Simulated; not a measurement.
System: Au.

Computed with an electronic-structure code: structures of one element relaxed from several starts, energies per atom over the lowest found; plane waves with PAW datasets, scalar-relativistic, 0 K, zero pressure, differences under 4 meV/atom not resolved, mostly without spin and no moment found where it was tried; k meshes differ from cell to cell, which blurs steps of a few meV. Level: PBE, no spin-orbit coupling.

- wave cutoff: 420 eV

The lowest cell of each common structure type is shown, the nine lowest types at most, among those that were run; symmetric cells are held by their symmetry and may be saddle points.

What does the calculation give for the energies of relaxed structures above the lowest found? The cases: fcc; 9R (Sm type); bcc; dhcp; omega; A15; simple hexagonal; hcp; beta-tin.

The lowest is fcc; among the types shown, next come dhcp, hcp and 9R (Sm type), from 5.0 meV/atom up. In rising order: fcc (0.0); dhcp (5.0), hcp (5.0) and 9R (Sm type) (7.3), within 4 of each other; bcc (20.4); omega (62.6); simple hexagonal (72.8); A15 (123.8); beta-tin (152.7), in meV/atom.

```
       structure  energy above the lowest (meV/atom)  volume per atom (Å³)
             fcc                                 0.0                 17.97
    9R (Sm type)                                 7.3                 17.99
             bcc                                20.4                 17.99
            dhcp                                 5.0                 17.98
           omega                                62.6                 18.35
             A15                               123.8                 18.62
simple hexagonal                                72.8                 19.35
             hcp                                 5.0                 17.99
        beta-tin                               152.7                 19.72
```

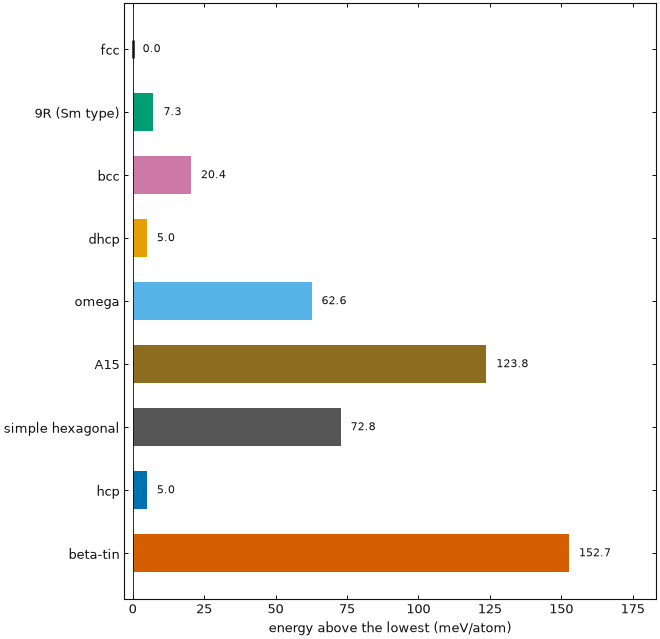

Note: the lowest cell of this level need not be the phase observed; 9 cells of other types, from 9 meV/atom up, lie in this range and aren't shown; no spin-orbit coupling, which matters for this element.

Cost: 23 timed runs behind this (PBE cell relaxation) took 11 s to 5.6 min of wall time each (median 85 s), on 1 to 4 threads of Arm Neoverse N1 or Intel Xeon Platinum 8488C (Sapphire Rapids), where recorded. Some hosts were shared with other jobs. The program was a development build.
